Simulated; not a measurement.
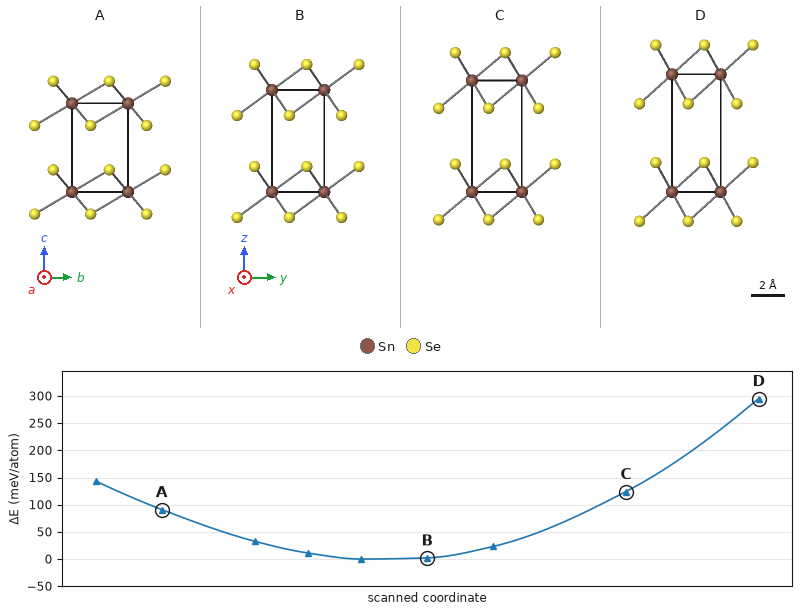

A scan of crystalline SnSe2 (P-3m1) along one coordinate. x, y and z are the Cartesian axes of the input. A ball-and-stick model of the cell of the calculation, seen along the a axis.

All numbers below come from DFT r2SCAN, scalar-relativistic, plane waves, PAW. (plane-wave cutoff 500 eV; k-point mesh 12 × 12 × 6; occupations gaussian; smearing width 0.05 eV; no spin polarisation). Energies (free energies at the smearing named) are counted from the cell as listed in its source, which wasn't relaxed.

> Which coordinate changes from frame to frame?

The ratio of the cell's length along z to its lengths across, counted as 1 for the reference, is changed at fixed volume (a c/a path), with the atoms kept at their fractional coordinates. In the frames the relative ratio is 0.85 (A), 1.05 (B), 1.20 (C), 1.30 (D). Of the computed points the lowest is at the relative ratio 1.00, 0.0 meV/atom. The unrelaxed reference is under a pressure of 3.3 GPa. The distortion keeps the space group P-3m1. At the relative ratio 1.30 the cell of the drawing goes a 3.811 → 3.492 Å, b 3.811 → 3.492 Å, c 6.137 → 7.310 Å. The band gap on the mesh, 1.01 eV in the reference, closes at 1.30.

Limits of the set-up: layers or molecules are held without a dispersion correction, so any spacing between them is unreliable.

Time and hardware: 9 of the runs behind this (r2SCAN single point; inputs of 3 atoms) took 10 to 14 s of wall time each (median 12 s), on one thread of Intel Xeon 6975P-C (Granite Rapids). Launch command: `dft run input.yaml --threads 1 --pin off --max-ram 2560MiB --backend cpu --events-out ev --progress --plain --runs-dir out`. The hosts were shared, so the times are rough. The program was a development build.
